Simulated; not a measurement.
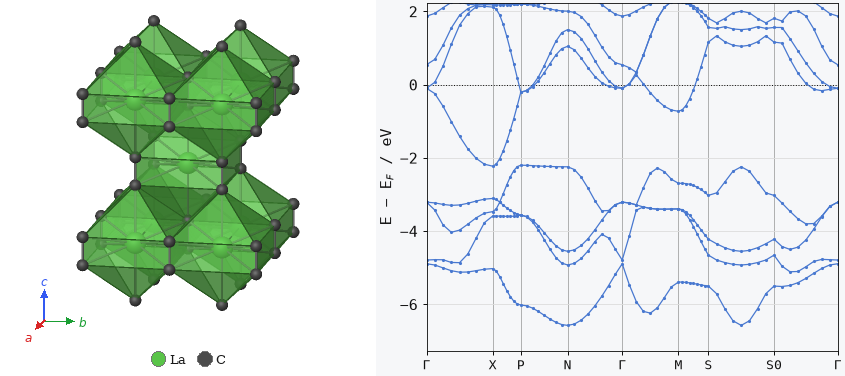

Band structure, beside the structure. Energies are counted from the Fermi level. The path runs straight from each named point to the next.

System: LaC2, space group I4/mmm (No. 139), 3 atoms in the cell.

```cif
data_structure
_symmetry_space_group_name_H-M 'I4/mmm'
_symmetry_Int_Tables_number 139
_cell_length_a 3.9504
_cell_length_b 3.9504
_cell_length_c 6.5699
_cell_angle_alpha 90.000
_cell_angle_beta 90.000
_cell_angle_gamma 90.000
_cell_volume 102.53
loop_
_atom_site_label
_atom_site_type_symbol
_atom_site_symmetry_multiplicity
_atom_site_Wyckoff_symbol
_atom_site_fract_x
_atom_site_fract_y
_atom_site_fract_z
_atom_site_occupancy
La1 La 2 a 0.00000 0.00000 0.00000 1
C1 C 4 e 0.00000 0.00000 0.40186 1
```

Method: DFT, PBEsol, all-electron PAW with datasets made for the crystal, scalar-relativistic, no spin polarisation, 12×12×12 k mesh, 840 eV cutoff.

### Metal, semiconductor or insulator?

A metal: 2 bands cross the Fermi level along this path.

### On which lines of the path do bands cross the Fermi level?

Bands cross the Fermi level on Γ–X, X–P, P–N, N–Γ, Γ–M, M–S and S0–Γ, and not on S–S0.

The atoms aren't at rest in this cell (largest force 0.3 eV/Å), so the relaxed material can differ.

Cost: the run behind this (3 atoms in its input) needed 2.2 min of wall time on one thread (processor not recorded). The program was a development build.
